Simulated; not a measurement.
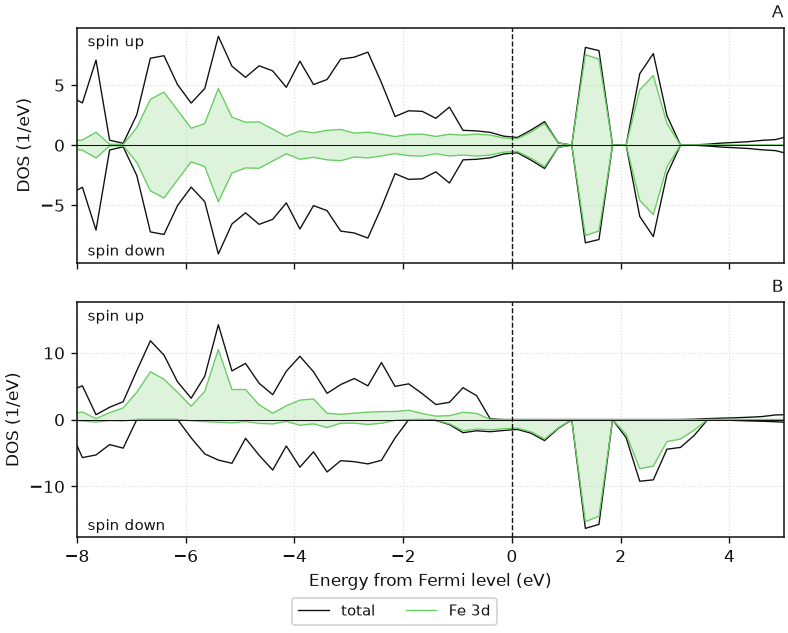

Spin-resolved densities of states of Fe2PO5, space group I4_1/amd, 16 atoms in the cell, a database entry, rescaled, in two magnetic states on the same cell (spin down negative; each from its own Fermi level). Level of theory: DFT with PBE, PAW plane waves, Ueff = 2.67 eV on Fe d, spin-polarised, 4×4×5 k mesh, 420 eV cutoff, Fermi-Dirac smearing of 0.013 eV.

> Which panel is which state: ferromagnetic and antiferromagnetic?

A is antiferromagnetic (net moment 0.0 μB, local moments 16.9 μB in all, metal); B is ferromagnetic (net moment 18.0 μB, local moments 18.0 μB in all, half-metal). Unequal spin channels mark a net moment; equal ones mean that moments cancel or are absent.

> Which of these states is lowest in energy?

The antiferromagnetic one; the ferromagnetic state lies 22 meV an atom higher. Other orders weren't compared here.

The atoms aren't at rest in this cell (largest force 1.4 eV/Å), so the relaxed material can differ.

Timing: of two timed runs behind this (inputs of 16 atoms), the shorter took 3.3 min of wall time and the longer 3.8 min, on 2 threads (processor not recorded). The program was a development build.
